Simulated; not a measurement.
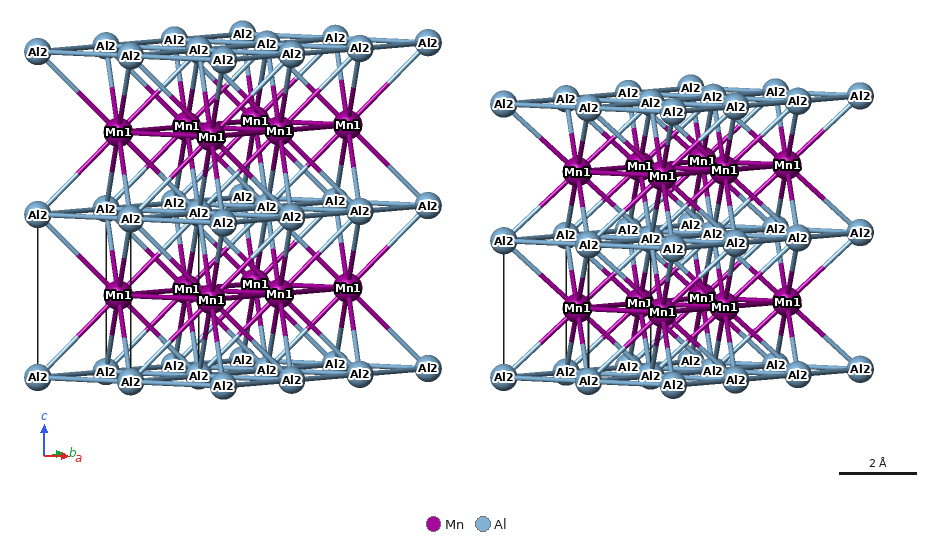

Two geometries of solid MnAl (a generated structure, set up in P4/mmm) (coarse preliminary run), drawn at one scale. One is the start of a relaxation, the other its converged end. The picture is a ball-and-stick view of the cell of the calculation, repeated 2 × 3 × 2 with one cell outlined, seen from a free direction.

The calculation used DFT PBE, scalar-relativistic, plane waves, PAW. Settings: plane-wave cutoff 420 eV; k-point mesh 6 × 6 × 6; occupations gaussian; smearing width 0.1 eV; collinear spin; cell and atoms relaxed; force threshold 0.05 eV/Å; at most 60 steps.

Which geometry has the lower energy?

Answer. The right one is the relaxed one. Case: Mg → Mn on all its sites, cell and atoms relaxed. After 5 accepted moves (6 points after the start) the energy has fallen by 477 meV per atom. All forces vanish by symmetry, so only the cell relaxes. Pressure: −17.28 GPa at the start and −0.10 GPa at the end. At 1 point the geometry stayed and the basis and grid were re-selected for the new cell (energy shift of 1.0 meV per atom at most each time). The atoms keep their places relative to the cell (all moves are under 0.005 Å). The drawn cell changes as follows: a = b 2.993 → 2.733 Å (−8.7 %), c 4.241 → 3.558 Å (−16.1 %); the volume changes by −30.0 %. Some distances before and after: Mn1–Al2 2.996 → 2.627 Å, Al2–Al2 2.993 → 2.733 Å, Mn1–Mn1 2.993 → 2.733 Å. The space group stays P4/mmm (No. 123).

Run time: the PBE cell relaxation behind this (2 atoms in its input) took 19 s of wall time on one thread (processor not recorded). The program was a development build.
